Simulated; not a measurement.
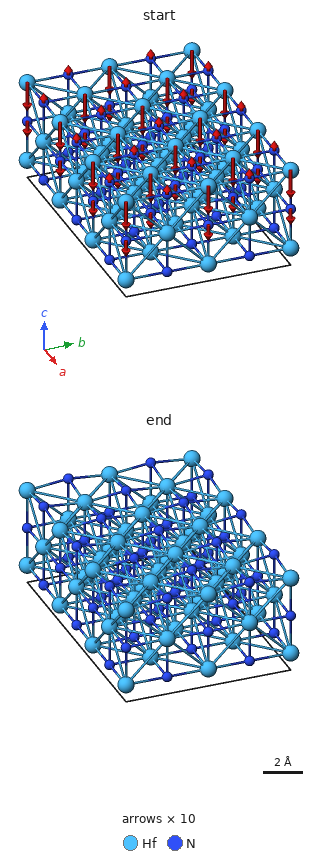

The structure of a slab of composition HfN (cut from the Fm-3m phase) before (top) and after (bottom) a constrained relaxation, at one scale. The red arrows give the displacements, magnified 10 times.

A ball-and-stick model of the 1 × 2 repeat of the cell, outlined in the plane, without the vacuum (origin shifted), seen from a free direction.

Case: flat (0 0 1) slab. 12 atoms are held fixed.

These are results of an electronic-structure code, DFT PBE, scalar-relativistic, plane waves, PAW, not measurements.

The input:
```yaml
crystal:
  lattice:
    - [13.6433727061, 0.0, 0.0]
    - [0.0, 4.547790902, 0.0]
    - [0.0, 0.0, 18.8216863531]
  atoms:
    - { symbol: Hf, position: [0.0, 0.0, 0.0796953032] }
    - { symbol: "N", position: [0.1666666667, 0.0, 0.0796953032] }
    - { symbol: Hf, position: [0.0, 0.5, 0.2005078281] }
    - { symbol: "N", position: [0.1666666667, 0.5, 0.2005078281] }
    - { symbol: Hf, position: [0.1666666667, 0.0, 0.2005078281] }
    - { symbol: "N", position: [0.0, 0.0, 0.2005078281] }
    - { symbol: Hf, position: [0.1666666667, 0.5, 0.0796953032] }
    - { symbol: "N", position: [0.0, 0.5, 0.0796953032] }
    - { symbol: Hf, position: [0.3333333333, 0.0, 0.0796953032] }
    - { symbol: "N", position: [0.5, 0.0, 0.0796953032] }
    - { symbol: Hf, position: [0.3333333333, 0.5, 0.2005078281] }
    - { symbol: "N", position: [0.5, 0.5, 0.2005078281] }
    - { symbol: Hf, position: [0.5, 0.0, 0.2005078281] }
    - { symbol: "N", position: [0.3333333333, 0.0, 0.2005078281] }
    - { symbol: Hf, position: [0.5, 0.5, 0.0796953032] }
    - { symbol: "N", position: [0.3333333333, 0.5, 0.0796953032] }
    - { symbol: Hf, position: [0.6666666667, 0.0, 0.0796953032] }
    - { symbol: "N", position: [0.8333333333, 0.0, 0.0796953032] }
    - { symbol: Hf, position: [0.6666666667, 0.5, 0.2005078281] }
    - { symbol: "N", position: [0.8333333333, 0.5, 0.2005078281] }
    - { symbol: Hf, position: [0.8333333333, 0.0, 0.2005078281] }
    - { symbol: "N", position: [0.6666666667, 0.0, 0.2005078281] }
    - { symbol: Hf, position: [0.8333333333, 0.5, 0.0796953032] }
    - { symbol: "N", position: [0.6666666667, 0.5, 0.0796953032] }
    - { symbol: Hf, position: [0.0, 0.0, 0.3213203529] }
    - { symbol: "N", position: [0.1666666667, 0.0, 0.3213203529] }
    - { symbol: Hf, position: [0.1666666667, 0.5, 0.3213203529] }
    - { symbol: "N", position: [0.0, 0.5, 0.3213203529] }
    - { symbol: Hf, position: [0.3333333333, 0.0, 0.3213203529] }
    - { symbol: "N", position: [0.5, 0.0, 0.3213203529] }
    - { symbol: Hf, position: [0.5, 0.5, 0.3213203529] }
    - { symbol: "N", position: [0.3333333333, 0.5, 0.3213203529] }
    - { symbol: Hf, position: [0.6666666667, 0.0, 0.3213203529] }
    - { symbol: "N", position: [0.8333333333, 0.0, 0.3213203529] }
    - { symbol: Hf, position: [0.8333333333, 0.5, 0.3213203529] }
    - { symbol: "N", position: [0.6666666667, 0.5, 0.3213203529] }
basis:
  ecutwfc: 420
kpoints:
  mp_grid: { grid: [3, 8, 1] }
hamiltonian:
  xc: pbe
scf:
  occupations: { method: gaussian, width: 0.1 }
output:
  forces: true
  eigenvalues: true
  populations: true
relax:
  adjacent_minimum: "off"
  f_tol: 0.02
  max_steps: 45
  constraints: [{ sites: [0, 1, 6, 7, 8, 9, 14, 15, 16, 17, 22, 23] }]
efield:
  axis: 3
  dipole_correction: true
  ramp_width: 0.04
```

Run as
```bash
dft run input.yaml --threads 4 --pin off --max-ram 11264MiB --backend cpu --events-out ev --progress --plain --runs-dir out
```

Describe what moved and what it gained.

Answer. The run was cut off at its time limit before the relaxation converged, so the last structure is only a point on the way. The largest moves, 0.17 Å, are those of Hf25, Hf27, Hf29, Hf31, Hf33 and Hf35. Hf25 goes along the normal (−c). Largest moves by element: Hf 0.17 Å, N 0.10 Å. The cell stays as it was. Among the contacts that change: Hf11–Hf27 3.216 → 3.120 Å, Hf17–N22 2.274 → 2.179 Å, Hf11–N32 2.274 → 2.364 Å, N12–Hf31 2.274 → 2.200 Å. Among the angles between lasting bonds that change: Hf25–N34–Hf33 180.0° → 168.6°, Hf21–N34–Hf25 90.0° → 84.3°, Hf5–N14–Hf13 180.0° → 176.8°. The energy falls by 0.942 eV per cell of the calculation in 3 geometry steps. Largest force component left free by the constraints: 1.4 eV/Å at the start, 0.088 eV/Å at the end. Cost: 23 min on 4 threads of Intel(R) Xeon(R) Processor @ 2.50GHz (Skylake/Cascade Lake), on a shared host, peak memory 7.7 GiB.
